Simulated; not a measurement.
System: Sr3SnO.

Input

```
crystal:
  lattice:
    - [5.1736975207, 0.0, 0.0]
    - [0.0, 5.1736975207, 0.0]
    - [0.0, 0.0, 5.1736975207]
  atoms:
    - { symbol: Sr, position: [0.0, 0.5, 0.5] }
    - { symbol: Sr, position: [0.5, 0.0, 0.5] }
    - { symbol: Sr, position: [0.5, 0.5, 0.0] }
    - { symbol: Sn, position: [0.0, 0.0, 0.0] }
    - { symbol: O, position: [0.5, 0.5, 0.5] }
basis:
  ecutwfc: 420
kpoints:
  mp_grid: { grid: [8, 8, 8] }
  band_path:
    path:
      - [[0.0, 0.0, 0.0], [0.0, 0.5, 0.0], [0.5, 0.5, 0.0], [0.0, 0.0, 0.0], [0.5, 0.5, 0.5], [0.0, 0.5, 0.0]]
      - [[0.5, 0.5, 0.5], [0.5, 0.5, 0.0]]
    npoints: 14
hamiltonian:
  xc: pbe
scf:
  occupations: { method: gaussian, width: 0.1 }
  n_extra_bands: 12
output:
  forces: true
  stress: true
  eigenvalues: true
  populations: true
  dos: { projected: true, de: 0.02, nscf_kmesh: { grid: [12, 12, 12] } }
  bader: true
  write_density: true
  write_potential: true
  elf: true
  volumetric_format: npy
```

Launched as:

```sh
dft run input.yaml --threads 4 --pin off --max-ram 10240MiB --backend cpu --events-out ev --progress --plain --runs-dir out
```

Below, planes, directions and counts refer to the conventional cell (a = 5.17 Å, b = 5.17 Å, c = 5.17 Å, α = 90.00°, β = 90.00°, γ = 90.00°).

Space group Pm-3m.

Theory: DFT PBE, scalar-relativistic, plane waves, PAW.

> What can the converged valence pseudo-density and electron localisation function tell about the bonding?

Sr–O (2.59 Å): ρ at the midpoint is about 0.22 e/Å³; the ELF is about 0.10 at the midpoint: no shared electron pair shows on this line.
Sr–Sn (3.66 Å): ρ at the midpoint is about 0.1 e/Å³; the ELF peaks at about 0.60 in the valence shell of Sn, 1.6 Å from its nucleus, and drops to about 0.10 between the two atoms.
Bader's partition of the density gives Sr +1.28, Sn −2.31 and O −1.52 e.

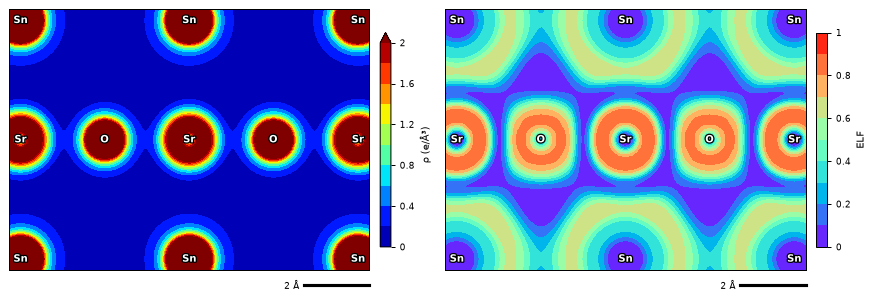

Computed valence pseudo-density and electron localisation function on the (011̄) plane of the conventional cell, in this order. 

Core electrons are frozen (PAW), and the valence fields are smoothed inside the atomic spheres.
